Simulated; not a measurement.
A structure file:

```xyz
4
Lattice="2.3174 0.0000 0.0000 -1.1587 2.1670 0.0000 0.0000 0.0000 24.2811" Properties=species:S:1:pos:R:3 pbc="T T T"
C     0.0000    0.0000   13.8683
C     0.0000    0.0000   10.4128
C     0.0000    1.4447   10.4123
C     1.1587    0.7223   13.8688
```

Q: Give a crystallographic description of this input.

A: The element is carbon. The cell holds four atoms. The coordination shell of C holds three C in a trigonal planar arrangement at 1.37 to 1.44 Å. The contacts within bonding distance build C layers parallel to (001).

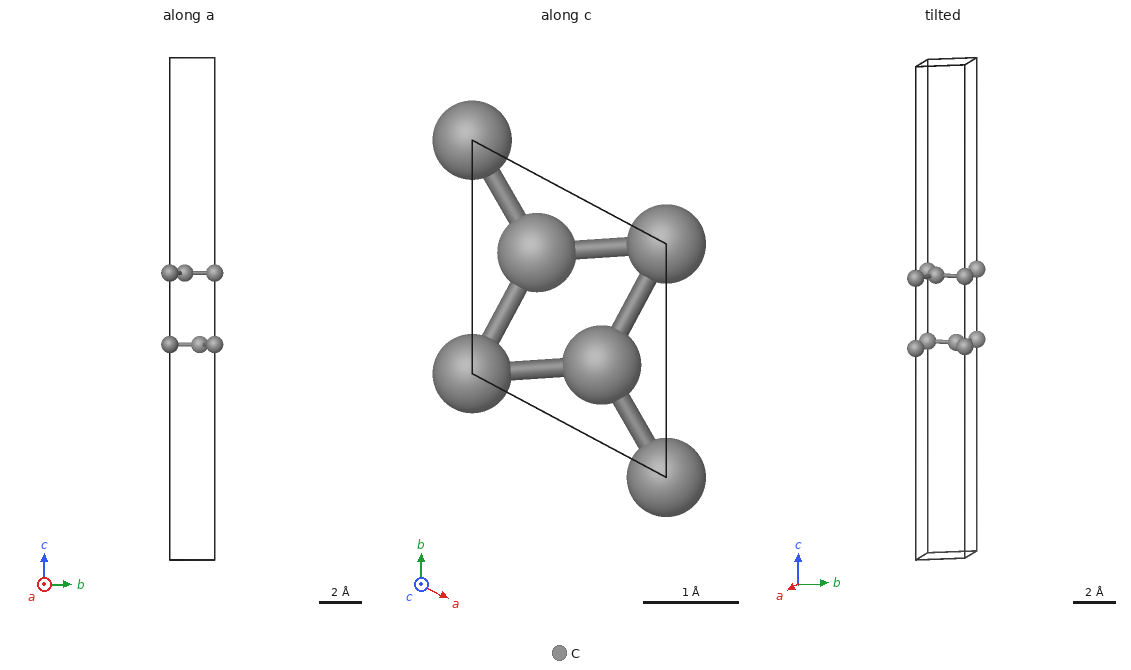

Drawn in the ball-and-stick manner and seen along the a axis, along the c axis and slightly off an axis. Atoms at the boundary of the simulation cell (the box) are drawn once for each face, edge or corner they touch.

Provenance: a structure listed in the Materials Project. Later steps of the study changed the cell or its atoms. It was set up as input for a calculation with the program.

The PBE+D3(BJ) cell relaxation behind this (4 atoms in its input) was stopped at its time limit after 3.7 min of wall time on one thread of Arm Neoverse V2, with a peak memory of 1.7 GiB. The host was shared, and the program was a development build.
